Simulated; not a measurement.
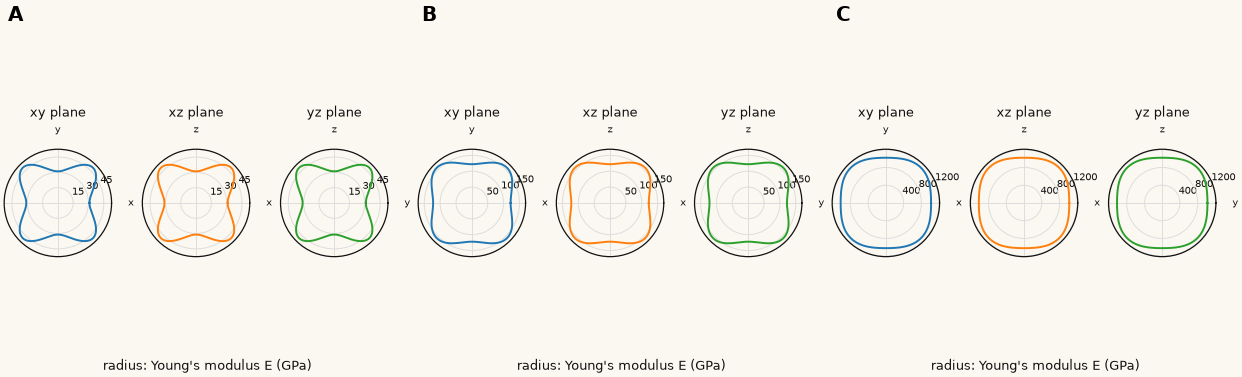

Each panel shows the Young's modulus as a function of direction in the xy, xz and yz planes for one of these solids: C, Fd-3m (No. 227), 5.7 Å³/atom; CuI, F-43m (No. 216), 27.9 Å³/atom; Si, Fd-3m (No. 227), 20.2 Å³/atom.

How it was computed, with an electronic-structure code: plane-wave DFT, no spin polarisation; elastic constants in Voigt order on the axes of the given cell. Level: LDA.

Which panel belongs to which solid?

Answer. A is CuI (E along x, y, z: 31, 31, 31 GPa); B is Si (E along x, y, z: 122, 122, 122 GPa); C is C (E along x, y, z: 1020, 1020, 1020 GPa).

For C, limits of the calculation: cell stressed by over 3 GPa; pulay correction over one gpa.

For CuI, limits of the calculation: cell stressed by over 3 GPa.

Run times: 3 timed runs behind this (LDA elastic-constant; inputs of 2 atoms) took 4.7 to 23 s of wall time each, on 2 threads of Arm Neoverse V1 or Intel Xeon at 2.7 GHz. The hosts were shared with other jobs. The program was a development build.
